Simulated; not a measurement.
**Geometry relaxation of Si16AsC15 (charge +1) (part 2 of 2)**

Si16AsC15 (defect cell, 32 atoms in the cell, total charge +1); DFT PBEsol, scalar-relativistic, plane waves, PAW, no spin polarisation; cutoff 420 eV, 2×2×2 k-mesh, Gaussian smearing of 0.02 eV. The structure derives from a Materials Project entry. It belongs to a series of runs on one base structure; here: As_C, charge +1, atoms relaxed at the host's cell.

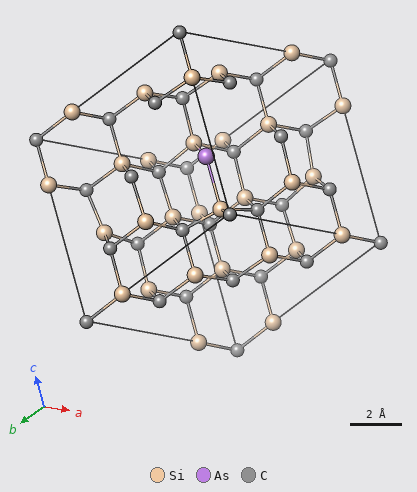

Fig. 1: The geometry at step 2 of the log (ball-and-stick view of the cell of the calculation, seen at an oblique angle).

**Output, continued**
```
--- Relaxed structure (3 steps of the walk, 3 accepted, 0 SCFs on fresh bases) ---
  F+E_penalty+E_count = -18473.74091080 eV   max|allowed force component| = 2.248e-2 eV/Å
  atoms:
    - { symbol: Si, position: [0.5398833986603935, 0.5398833986603935, 0.7898833986603936] }
    - { symbol: Si, position: [0.7478931784128271, 0.5035221975505069, 0.5] }
    - { symbol: Si, position: [0.7478931784128271, 0.25000000000000006, 0.7535221975505068] }
    - { symbol: Si, position: [-0.0035221975505068948, 0.49437098086232023, 0.24647780244949313] }
    - { symbol: Si, position: [-0.03988339866039342, 0.25, 0.5] }
    - { symbol: Si, position: [-0.003522197550506867, -0.003522197550506867, 0.7443709808623202] }
    - { symbol: Si, position: [0.25000000000000006, 0.503522197550507, -0.0021068215871728746] }
    - { symbol: Si, position: [0.25, 0.25, 0.21011660133960655] }
    - { symbol: Si, position: [0.25, -0.03988339866039342, 0.5] }
    - { symbol: Si, position: [0.25000000000000006, 0.7478931784128271, 0.7535221975505068] }
    - { symbol: Si, position: [0.503522197550507, 0.25000000000000006, -0.0021068215871728746] }
    - { symbol: Si, position: [0.49437098086232023, -0.0035221975505068948, 0.24647780244949313] }
    - { symbol: Si, position: [0.5035221975505069, 0.7478931784128271, 0.5] }
    - { symbol: Si, position: [0.7521068215871728, 0.005629019137679714, 0.002106821587172847] }
    - { symbol: Si, position: [0.7521068215871729, 0.7521068215871729, 0.2556290191376797] }
    - { symbol: Si, position: [0.005629019137679714, 0.7521068215871728, 0.002106821587172847] }
    - { symbol: As, position: [0.25, 0.25, 0.5] }
    - { symbol: C, position: [0.504726664782239, 0.25, 0.24569859093874932] }
    - { symbol: C, position: [0.5047266647822388, -0.00430140906125067, 0.49999999999999983] }
    - { symbol: C, position: [0.75, 0.24999999999999994, 0.0] }
    - { symbol: C, position: [0.7409719261565101, -0.004726664782239071, 0.2452733352177609] }
    - { symbol: C, position: [0.7500000000000001, 0.7500000000000001, 0.5] }
    - { symbol: C, position: [-0.004301409061250705, 0.2499999999999999, 0.754726664782239] }
    - { symbol: C, position: [-0.004726664782239043, 0.995273335217761, -0.009028073843489637] }
    - { symbol: C, position: [-0.004726664782239071, 0.7409719261565101, 0.2452733352177609] }
    - { symbol: C, position: [-0.00430140906125067, 0.5047266647822388, 0.49999999999999983] }
    - { symbol: C, position: [0.2499999999999999, -0.004301409061250705, 0.754726664782239] }
    - { symbol: C, position: [0.24999999999999994, 0.75, 0.0] }
    - { symbol: C, position: [0.25, 0.504726664782239, 0.24569859093874932] }
    - { symbol: C, position: [0.5043014090612508, 0.7590280738434898, 0.7543014090612505] }
    - { symbol: C, position: [0.5043014090612508, 0.5043014090612508, 0.009028073843489807] }
    - { symbol: C, position: [0.7590280738434898, 0.5043014090612508, 0.7543014090612505] }
```

**Trajectory as extended XYZ (Å, eV, eV/Å), 3 frames, from step=1 to step=3**
```
32
Lattice="4.3568 -4.3568 4.3568 -4.3568 -4.3568 -4.3568 4.3568 4.3568 -4.3568" Properties=species:S:1:pos:R:3:forces:R:3 step=1 energy=-18473.70855
Si    3.4505   -1.2721   -3.4505   -0.2939   0.2939   0.2939
Si    3.2466   -3.2690   -1.1102   -0.1851  -0.2360  -0.1851
Si    5.4474   -1.0682   -1.1102    0.2360   0.1851  -0.1851
Si   -1.0906   -1.0682   -3.2466   -0.2360   0.1851   0.1851
Si    0.9063    1.2721   -3.4505    0.2939  -0.2939   0.2939
Si    3.2466    3.2690   -3.2466   -0.1851   0.2360   0.1851
Si   -1.1102   -3.2886   -1.0906   -0.1851  -0.1851  -0.2360
Si    0.9063   -1.2721   -0.9063    0.2939   0.2939  -0.2939
Si    3.4505    1.2721   -0.9063   -0.2939  -0.2939  -0.2939
Si    1.1102   -1.0682   -5.4474    0.1851   0.1851  -0.2360
Si    1.0906   -3.2886    1.1102    0.2360  -0.1851   0.1851
Si    3.2466   -1.0682    1.0906   -0.1851   0.1851   0.2360
Si    1.1102   -3.2690   -3.2466    0.1851  -0.2360   0.1851
Si    3.2662   -3.2886    3.2466   -0.2360  -0.1851  -0.1851
Si    1.1102   -5.4446   -1.1102    0.1851   0.2360  -0.1851
Si   -3.2466   -3.2886   -3.2662    0.1851  -0.1851   0.2360
As    2.1784    0.0000   -2.1784    0.0000   0.0000   0.0000
C     2.1825   -2.2190    0.0406   -0.0767   0.0086  -0.0086
C     4.3974   -0.0041    0.0406   -0.0086   0.0767  -0.0086
C     2.1784   -4.3568    2.1784    0.0000   0.0000   0.0000
C     4.3162   -2.1378    2.1825    0.0086  -0.0086  -0.0767
C     2.1784   -4.3568   -2.1784    0.0000   0.0000   0.0000
C     2.1825    2.2190   -4.3974   -0.0767  -0.0086   0.0086
C    -4.3974   -4.3527   -4.3162    0.0086  -0.0767  -0.0086
C    -2.1825   -2.1378   -4.3162    0.0767  -0.0086  -0.0086
C    -0.0406   -0.0041   -4.3974    0.0086   0.0767   0.0086
C     4.3974    2.2190   -2.1825   -0.0086  -0.0086   0.0767
C    -2.1784   -4.3568   -2.1784    0.0000   0.0000   0.0000
C    -0.0406   -2.2190   -2.1825    0.0086   0.0086   0.0767
C     2.1743   -2.2190   -4.3974    0.0767   0.0086   0.0086
C     0.0406   -4.3527   -0.0406   -0.0086  -0.0767   0.0086
C     4.3974   -2.2190   -2.1743   -0.0086   0.0086  -0.0767
32
Lattice="4.3568 -4.3568 4.3568 -4.3568 -4.3568 -4.3568 4.3568 4.3568 -4.3568" Properties=species:S:1:pos:R:3:forces:R:3 step=2 energy=-18473.73934
Si    3.4406   -1.2622   -3.4406    0.0261  -0.0261  -0.0261
Si    3.2440   -3.2726   -1.1127   -0.0327  -0.0715  -0.0327
Si    5.4510   -1.0656   -1.1127    0.0715   0.0327  -0.0327
Si   -1.0942   -1.0656   -3.2440   -0.0715   0.0327   0.0327
Si    0.9162    1.2622   -3.4406   -0.0261   0.0261  -0.0261
Si    3.2440    3.2726   -3.2440   -0.0327   0.0715   0.0327
Si   -1.1127   -3.2911   -1.0942   -0.0327  -0.0327  -0.0715
Si    0.9162   -1.2622   -0.9162   -0.0261  -0.0261   0.0261
Si    3.4406    1.2622   -0.9162    0.0261   0.0261   0.0261
Si    1.1127   -1.0656   -5.4510    0.0327   0.0327  -0.0715
Si    1.0942   -3.2911    1.1127    0.0715  -0.0327   0.0327
Si    3.2440   -1.0656    1.0942   -0.0327   0.0327   0.0715
Si    1.1127   -3.2726   -3.2440    0.0327  -0.0715   0.0327
Si    3.2626   -3.2911    3.2440   -0.0715  -0.0327  -0.0327
Si    1.1127   -5.4410   -1.1127    0.0327   0.0715  -0.0327
Si   -3.2440   -3.2911   -3.2626    0.0327  -0.0327   0.0715
As    2.1784    0.0000   -2.1784    0.0000   0.0000   0.0000
C     2.1812   -2.2177    0.0393   -0.0474   0.0113  -0.0113
C     4.3961   -0.0028    0.0393   -0.0113   0.0474  -0.0113
C     2.1784   -4.3568    2.1784    0.0000   0.0000   0.0000
C     4.3175   -2.1391    2.1812    0.0113  -0.0113  -0.0474
C     2.1784   -4.3568   -2.1784    0.0000   0.0000   0.0000
C     2.1812    2.2177   -4.3961   -0.0474  -0.0113   0.0113
C    -4.3961   -4.3540   -4.3175    0.0113  -0.0474  -0.0113
C    -2.1812   -2.1391   -4.3175    0.0474  -0.0113  -0.0113
C    -0.0393   -0.0028   -4.3961    0.0113   0.0474   0.0113
C     4.3961    2.2177   -2.1812   -0.0113  -0.0113   0.0474
C    -2.1784   -4.3568   -2.1784    0.0000   0.0000   0.0000
C    -0.0393   -2.2177   -2.1812    0.0113   0.0113   0.0474
C     2.1756   -2.2177   -4.3961    0.0474   0.0113   0.0113
C     0.0393   -4.3540   -0.0393   -0.0113  -0.0474   0.0113
C     4.3961   -2.2177   -2.1756   -0.0113   0.0113  -0.0474
32
Lattice="4.3568 -4.3568 4.3568 -4.3568 -4.3568 -4.3568 4.3568 4.3568 -4.3568" Properties=species:S:1:pos:R:3:forces:R:3 step=3 energy=-18473.74091
Si    3.4414   -1.2630   -3.4414    0.0105  -0.0105  -0.0105
Si    3.2431   -3.2738   -1.1137    0.0001  -0.0191   0.0001
Si    5.4522   -1.0647   -1.1137    0.0191  -0.0001   0.0001
Si   -1.0954   -1.0647   -3.2431   -0.0191  -0.0001  -0.0001
Si    0.9154    1.2630   -3.4414   -0.0105   0.0105  -0.0105
Si    3.2431    3.2738   -3.2431    0.0001   0.0191  -0.0001
Si   -1.1137   -3.2921   -1.0954    0.0001   0.0001  -0.0191
Si    0.9154   -1.2630   -0.9154   -0.0105  -0.0105   0.0105
Si    3.4414    1.2630   -0.9154    0.0105   0.0105   0.0105
Si    1.1137   -1.0647   -5.4522   -0.0001  -0.0001  -0.0191
Si    1.0954   -3.2921    1.1137    0.0191   0.0001  -0.0001
Si    3.2431   -1.0647    1.0954    0.0001  -0.0001   0.0191
Si    1.1137   -3.2738   -3.2431   -0.0001  -0.0191  -0.0001
Si    3.2614   -3.2921    3.2431   -0.0191   0.0001   0.0001
Si    1.1137   -5.4398   -1.1137   -0.0001   0.0191   0.0001
Si   -3.2431   -3.2921   -3.2614   -0.0001   0.0001   0.0191
As    2.1784    0.0000   -2.1784    0.0000   0.0000   0.0000
C     2.1803   -2.2177    0.0393   -0.0225   0.0027  -0.0027
C     4.3961   -0.0019    0.0393   -0.0027   0.0225  -0.0027
C     2.1784   -4.3568    2.1784    0.0000   0.0000   0.0000
C     4.3175   -2.1391    2.1803    0.0027  -0.0027  -0.0225
C     2.1784   -4.3568   -2.1784    0.0000   0.0000   0.0000
C     2.1803    2.2177   -4.3961   -0.0225  -0.0027   0.0027
C    -4.3961   -4.3549   -4.3175    0.0027  -0.0225  -0.0027
C    -2.1803   -2.1391   -4.3175    0.0225  -0.0027  -0.0027
C    -0.0393   -0.0019   -4.3961    0.0027   0.0225   0.0027
C     4.3961    2.2177   -2.1803   -0.0027  -0.0027   0.0225
C    -2.1784   -4.3568   -2.1784    0.0000   0.0000   0.0000
C    -0.0393   -2.2177   -2.1803    0.0027   0.0027   0.0225
C     2.1765   -2.2177   -4.3961    0.0225   0.0027   0.0027
C     0.0393   -4.3549   -0.0393   -0.0027  -0.0225   0.0027
C     4.3961   -2.2177   -2.1765   -0.0027   0.0027  -0.0225
```

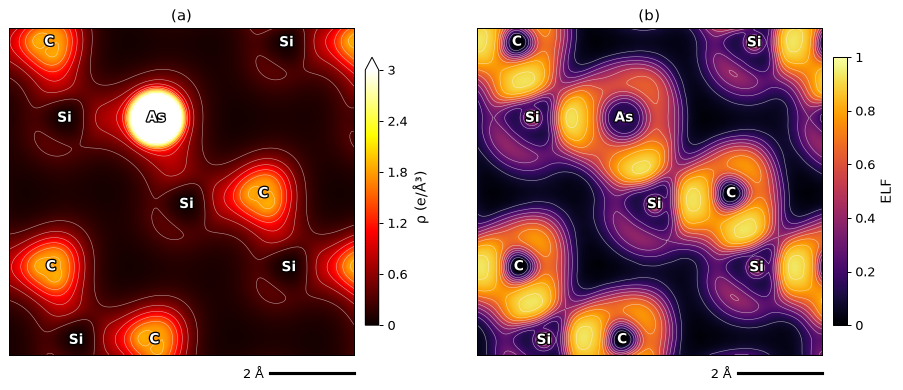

Fig. 2: (a) valence charge density (pseudo); (b) electron localisation function on the (010) plane of the calculation cell. Atoms in the plane: Si, As and C. Si–C (1.85 Å): ρ is about 0.92 e/Å³ halfway; the ELF peaks at about 0.95 between the atoms, which marks localised, shared-pair bonding. Si–As (2.19 Å): ρ is about 0.79 e/Å³ halfway; the ELF peaks at about 0.90 between the atoms, as expected for localised, shared-pair bonding. Away from the nuclei the density in this plane falls to 0.05 e/Å³ at its lowest. The plotted fields are those of the smooth pseudo-waves, so they aren't physical inside the PAW spheres.

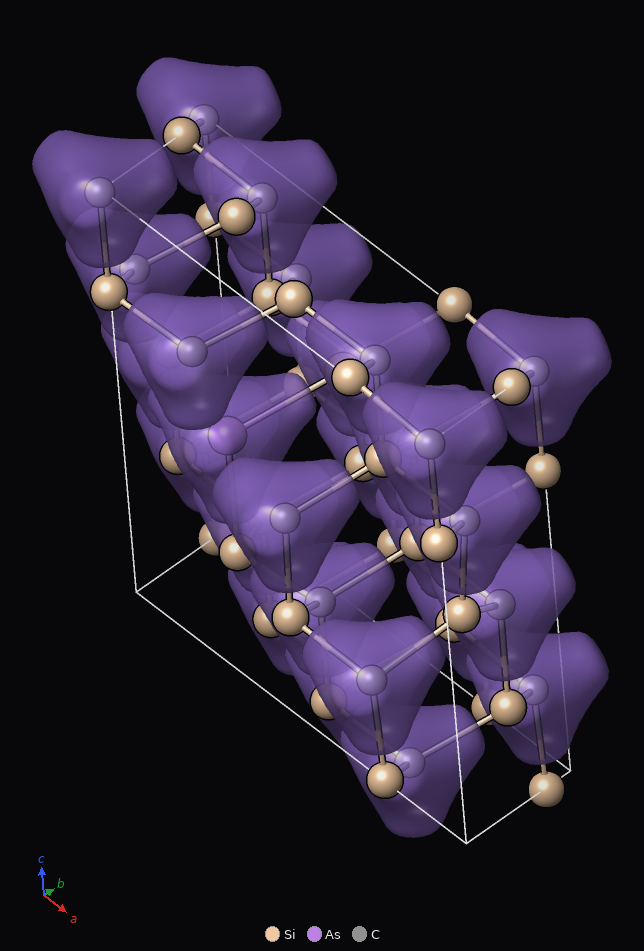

Fig. 3: Isosurface of the valence electron density at 0.5 e/Å³ (purple), seen slightly off an axis. Sticks mark near contacts. The outline is the calculation cell. At this value the density breaks into separate islands; it holds about 55 % of the electrons treated as valence. On the grid the lowest density along these lines, outside the cores, is 0.76 e/Å³ (Si–C, 1.85 Å), 0.62 e/Å³ (Si–As, 2.19 Å) and 0.69 e/Å³ (Si–C, 1.89 Å).

This output came from the following input.

**The input**
```yaml
crystal:
  lattice:
    - [4.3567947576, -4.3567947576, 4.3567947576]
    - [-4.3567947576, -4.3567947576, -4.3567947576]
    - [4.3567947576, 4.3567947576, -4.3567947576]
  atoms:
    - { symbol: Si, position: [0.541986359, 0.541986359, 0.791986359] }
    - { symbol: Si, position: [0.7477486156, 0.5025688655, 0.5] }
    - { symbol: Si, position: [0.7477486156, 0.25, 0.7525688655] }
    - { symbol: Si, position: [-0.0025688655, 0.4951797501, 0.2474311345] }
    - { symbol: Si, position: [-0.041986359, 0.25, 0.5] }
    - { symbol: Si, position: [-0.0025688655, -0.0025688655, 0.7451797501] }
    - { symbol: Si, position: [0.25, 0.5025688655, -0.0022513844] }
    - { symbol: Si, position: [0.25, 0.25, 0.208013641] }
    - { symbol: Si, position: [0.25, -0.041986359, 0.5] }
    - { symbol: Si, position: [0.25, 0.7477486156, 0.7525688655] }
    - { symbol: Si, position: [0.5025688655, 0.25, -0.0022513844] }
    - { symbol: Si, position: [0.4951797501, -0.0025688655, 0.2474311345] }
    - { symbol: Si, position: [0.5025688655, 0.7477486156, 0.5] }
    - { symbol: Si, position: [0.7522513844, 0.0048202499, 0.0022513844] }
    - { symbol: Si, position: [0.7522513844, 0.7522513844, 0.2548202499] }
    - { symbol: Si, position: [0.0048202499, 0.7522513844, 0.0022513844] }
    - { symbol: As, position: [0.25, 0.25, 0.5] }
    - { symbol: C, position: [0.5051334149, 0.25, 0.2458045212] }
    - { symbol: C, position: [0.5051334149, -0.0041954788, 0.5] }
    - { symbol: C, position: [0.75, 0.25, 0.0] }
    - { symbol: C, position: [0.7406711063, -0.0051334149, 0.2448665851] }
    - { symbol: C, position: [0.75, 0.75, 0.5] }
    - { symbol: C, position: [-0.0041954788, 0.25, 0.7551334149] }
    - { symbol: C, position: [-0.0051334149, 0.9948665851, -0.0093288937] }
    - { symbol: C, position: [-0.0051334149, 0.7406711063, 0.2448665851] }
    - { symbol: C, position: [-0.0041954788, 0.5051334149, 0.5] }
    - { symbol: C, position: [0.25, -0.0041954788, 0.7551334149] }
    - { symbol: C, position: [0.25, 0.75, 0.0] }
    - { symbol: C, position: [0.25, 0.5051334149, 0.2458045212] }
    - { symbol: C, position: [0.5041954788, 0.7593288937, 0.7541954788] }
    - { symbol: C, position: [0.5041954788, 0.5041954788, 0.0093288937] }
    - { symbol: C, position: [0.7593288937, 0.5041954788, 0.7541954788] }
  host:
    lattice:
      - [0.0, 2.1783973788, 2.1783973788]
      - [2.1783973788, 0.0, 2.1783973788]
      - [2.1783973788, 2.1783973788, 0.0]
    atoms:
      - { symbol: Si, position: [0.25, 0.25, 0.25] }
      - { symbol: C, position: [0.0, 0.0, 0.0] }
total_charge: 1
basis:
  ecutwfc: 420
  xc_grid: 2
kpoints:
  mp_grid: { grid: [2, 2, 2], shift: [0.5, 0.5, 0.5] }
hamiltonian:
  xc: pbesol
scf:
  occupations: { method: gaussian, width: 0.02 }
output:
  forces: true
  stress: false
  eigenvalues: true
  charged_corrections:
    defect_position: [0.25, 0.25, 0.5]
    epsilon: [[10.4361, 0.0, 0.0], [0.0, 10.4361, 0.0], [0.0, 0.0, 10.4361]]
  write_density: true
  write_potential: true
  elf: true
  volumetric_format: npy
relax:
  adjacent_minimum: "off"
  f_tol: 0.03
  max_steps: 40
```

Launch command:
```bash
dft run input.yaml --threads 8 --pin off --max-ram 16384MiB --backend cpu --events-out ev --progress --plain --runs-dir out
```

**Key numbers**

- outcome: converged
- electrons treated: 138
- free energy: −18473.7409 eV
- Fermi energy: 10.779 eV
- gap on the k-point mesh: 1.96 eV
- final volume: 330.80 Å³
- largest force (length of the vector) at the end: 0.023 eV/Å
- hardware: 8 threads of AMD EPYC (Zen 3), 24 GiB of memory available, shared host
- wall time: 5.2 s (CPU time 34 s)
- peak memory: 0.78 GiB

**Remarks**

The cell is charged and computed with a neutralising background, so its energy and pressure depend on the cell and aren't those of a real crystal.
